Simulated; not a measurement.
The coordinates of a crystal:

```
K Cl
1.0
     4.46340    0.00000    0.00000
     0.00000    6.31220    0.00000
     0.00000    0.00000    4.46340
K Cl
2 2
Direct
  0.00000 0.00000 0.00000
  0.50000 0.50000 0.50000
  0.50000 0.00000 0.42871
  0.00000 0.50000 0.92871
```

Give a crystallographic description of this input.

Answer. It has the composition KCl. The lattice is body-centred orthorhombic and the space group Imm2 (No. 44). In the cell are 2 K, 2 Cl, which makes 2 formula units. K bonds to six Cl in a distorted octahedral arrangement at 2.94 to 3.39 Å. The Cl atoms are each bonded to six K in a distorted octahedral arrangement at 2.94 to 3.39 Å. The bonds build a three-dimensional framework.

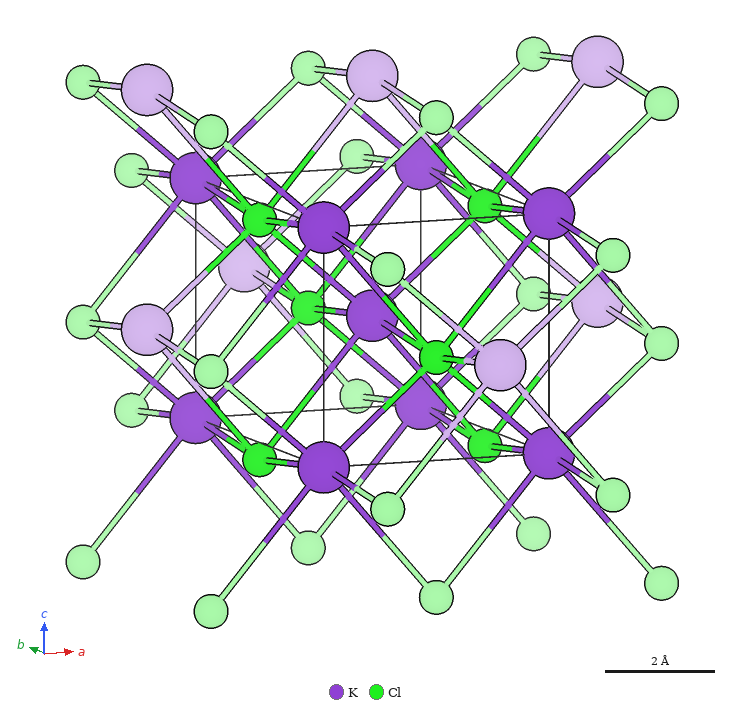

The image is a ball-and-stick drawing of a crystal, viewed slightly off an axis. The wireframe shows the conventional unit cell. Neighbours across the faces are drawn wherever a bond reaches them, in fainter colours.

Origin of the cell: a measured structure from the Crystallography Open Database. The cell was then strained or its atoms displaced on purpose. It was run through an electronic-structure code as a DFT input.

The r2SCAN single point behind this (2 atoms in its input) needed 14 s (wall time) on one thread of Arm Neoverse V1, with a peak memory of 0.51 GiB. Launch command: `dft run input.yaml --threads 1 --pin off --max-ram 2560MiB --backend cpu --events-out ev --progress --plain --runs-dir out`. The host was shared with other jobs. The program was a development build.
